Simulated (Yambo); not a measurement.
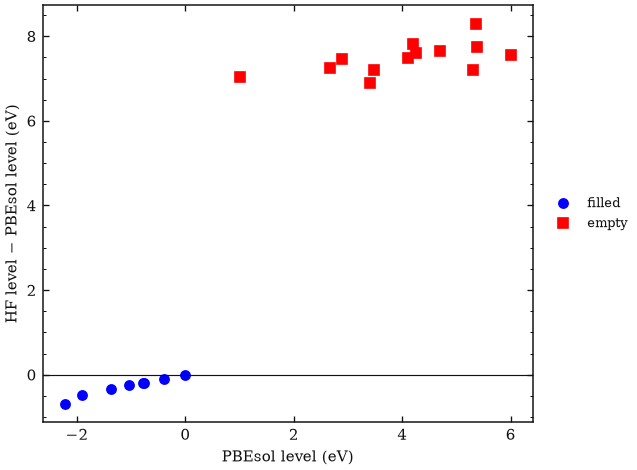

Change of each level from PBEsol to HF against its PBEsol energy, both sets counted from their own valence top. Levels over 8 eV under the top or 5 eV above the conduction bottom aren't drawn.

System: zincblende CdS, space group F-43m, 2 atoms in the primitive cell; cubic a = 5.833 Å. Starting point: PBEsol, PseudoDojo 0.4.1 SR PBEsol standard, no spin polarisation, no spin-orbit coupling, 4×4×4 k mesh, 1388 eV cutoff, fixed occupations (Yambo 5.3.0). Many-body step: HF with cutoff of exchange and Vxc 102 Ry.

Question: By how much does the gap open?

Answer: Over the k points that were corrected, the smallest gap goes from 1.00 eV in PBEsol (direct at Γ) to 8.04 eV in HF (direct at Γ), a change of +7.04 eV (+701 %).

Question: Is the valence band stretched or squeezed?

Answer: Down to 2.2 eV under the top, the filled levels drop by about 0.29 eV more for each eV of depth, so the valence band is stretched by about 29 %.

Question: Is the correction a rigid shift of the empty levels?

Answer: Counted from the valence top, the lowest empty level moves by +7.04 eV at Γ, +7.45 eV at L and +6.89 eV at X; over the 8 points that were corrected the shifts run from +6.89 to +7.82 eV: a spread of 0.93 eV on a mean of 7.29 eV, so one scissor shift doesn't describe this level. Only two empty levels a point were corrected, so a higher one could drop under them. The top filled level also moves against the valence top, by −0.68 eV at W.

```csv
k point,PBEsol direct gap (eV),HF direct gap (eV)
Γ,1.00,8.04
L,3.65,11.30
X,5.30,12.67
```

Hartree-Fock has no screening and overstates gaps by far. The k mesh is coarse (spacing up to 0.47 Å⁻¹), so the values aren't converged. The usual form of CdS is wurtzite, though both occur.

Cost: the Yambo run behind this (2 atoms in its input) took 8.6 s (wall time) on one thread of Arm Neoverse V2. The host was shared, so the time is rough. The ground-state run before it isn't counted.
